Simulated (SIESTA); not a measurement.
**Energy of TaN along an even scaling of the cell**

System: TaN (Fm-3m, 2 atoms in the cell).
Method: Kohn-Sham DFT of a periodic cell, PBE, PseudoDojo 0.4 standard, converted to PSML, no spin polarisation (SIESTA 5.4.2).

The 7 runs differ only in the geometry, by an even scaling of the cell at fixed fractional positions. The structure derives from a Materials Project entry.

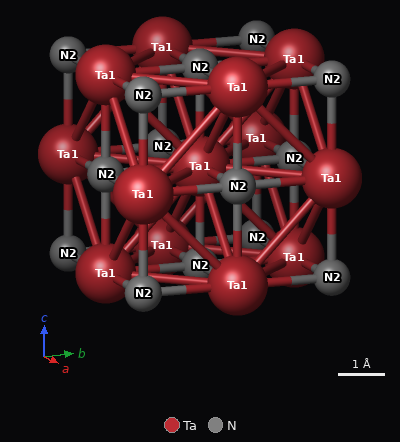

Figure 1. The structure of run 4 (ball-and-stick view of the cell 4 times as large as that of the calculation, set on its symmetry axes, seen slightly off an axis; atoms are numbered from 1 in the order of the input). An atom can appear more than once, as a periodic image.

### Input of run 4
```
SystemName                      TaN
SystemLabel                     TaN
NumberOfSpecies                 2
NumberOfAtoms                   2
%block ChemicalSpeciesLabel
  1  73 Ta
  2   7 N
%endblock ChemicalSpeciesLabel

LatticeConstant                 1.0 Ang
%block LatticeVectors
     0.0000000000     2.2113230000     2.2113230000
     2.2113230000     0.0000000000     2.2113230000
     2.2113230000     2.2113230000     0.0000000000
%endblock LatticeVectors
AtomicCoordinatesFormat         Fractional
%block AtomicCoordinatesAndAtomicSpecies
     0.5000000000     0.5000000000     0.5000000000  1  Ta
     0.0000000000     0.0000000000     0.0000000000  2  N
%endblock AtomicCoordinatesAndAtomicSpecies

%block kgrid.MonkhorstPack
   10   0   0  0.0
    0  10   0  0.0
    0   0  10  0.0
%endblock kgrid.MonkhorstPack
XC.Functional                   GGA
XC.Authors                      PBE
PAO.BasisSize                   DZP
PAO.EnergyShift                 0.003 Ry
Mesh.Cutoff                     800 Ry
OccupationFunction              FD
ElectronicTemperature           0.05 eV
MaxSCFIterations                120
SCF.MustConverge                false
SCF.Mixer.Method                Pulay
SCF.Mixer.Weight                0.25
SCF.Mixer.History               8
SCF.DM.Tolerance                5.0e-05
SCF.H.Tolerance                 1.0e-03 eV
WriteForces                     true
Charge.Mulliken                 end
Charge.Hirshfeld                end
Charge.Voronoi                  end
SaveRho                         true
SaveElectrostaticPotential      true
%block PAO.Basis
  Ta 5
  n=5 0 2
    3.138 0.000
  n=6 0 2
    7.733 0.000
  n=5 1 2
    3.782 0.000
  n=6 1 1
    7.733
  n=5 2 2
    7.181 0.000
%endblock PAO.Basis
```

Command:
```bash
siesta TaN.fdf > TaN.out 2>&1
```

Run 5 has the same physical settings and fractional positions; its lattice vectors (Å) are:
```
   0.000000    2.225968    2.225968
   2.225968    0.000000    2.225968
   2.225968    2.225968    0.000000
```

### Results, with one run withheld

```csv
run,volume per atom (Å³),"free energy per atom, from the lowest run given (meV)",pressure (GPa)
1,10.164,68.99,30.72
2,10.381,34.33,20.90
3,10.597,11.86,12.59
4,10.813,0.00,5.09
5,11.030,?,?
6,11.246,4.39,−7.73
7,11.462,18.50,−13.06
```

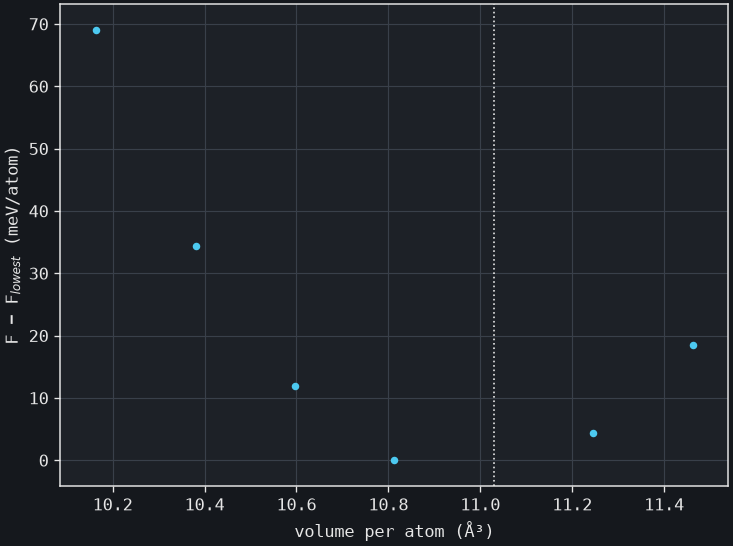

Figure 2. Free energy per atom of the runs given; the dotted line marks run 5.

What should run 5 give?

A cubic polynomial in V^(−2/3) (the Birch–Murnaghan form), fitted to the 6 runs given, misses them by at most 0.05 meV per atom. With x = V^(−2/3) − 0.20516 Å⁻², it reads F = 1.9607 + 3324.9 x + 6.3307e+05 x² + 9.15e+05 x³ (meV per atom). At run 5 it gives −2.11 meV per atom, and the run itself gives −2.15. The slope of the fit gives a pressure −dF/dV of −1.72 GPa there, and the run prints −1.76 GPa. The fit has its minimum at 10.972 Å³ per atom, where V d²F/dV² gives 333 GPa: the bulk modulus at this level, since symmetry fixes the shape and the positions.

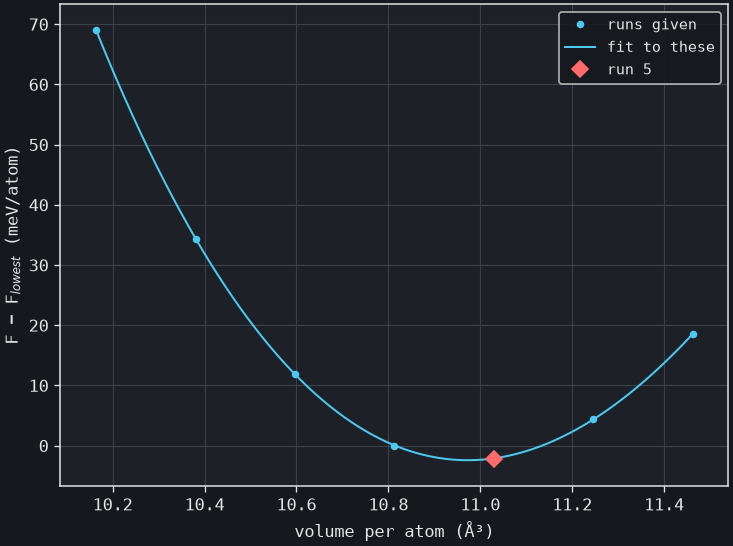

Figure 3. The fit and the withheld run.

### Some lines of the output (run 5)
```
[...]
outcell: Cell volume (Ang**3)        :     22.0590
stepf: Fermi-Dirac step function
siesta: Etot    =     -2049.250971
siesta: FreeEng =     -2049.256977
        iscf     Eharris(eV)        E_KS(eV)     FreeEng(eV)     dDmax    Ef(eV) dHmax(eV)
siesta: E_KS(eV) =            -2054.8921
siesta: E_KS - E_eggbox =     -2054.8921
siesta: Etot    =     -2054.892105
siesta: FreeEng =     -2054.899603
siesta:         Fermi =      -2.890651
siesta: Cell volume =         22.059046 Ang**3
    Orbital volume contribution        =           1.675287 eV
```

Notes: Points of doubt noted for this run: mulliken charges mean little with such far-reaching orbitals. Spin–orbit coupling is left out, which matters for Ta. With a small basis of atomic orbitals these values can differ much from converged plane-wave results.

Run times: 7 timed runs behind this (PBE single point; inputs of 2 atoms) needed 56 to 63 s of wall time each (median 60 s), on one thread of Arm Neoverse V2. The hosts were shared, so the times are rough.
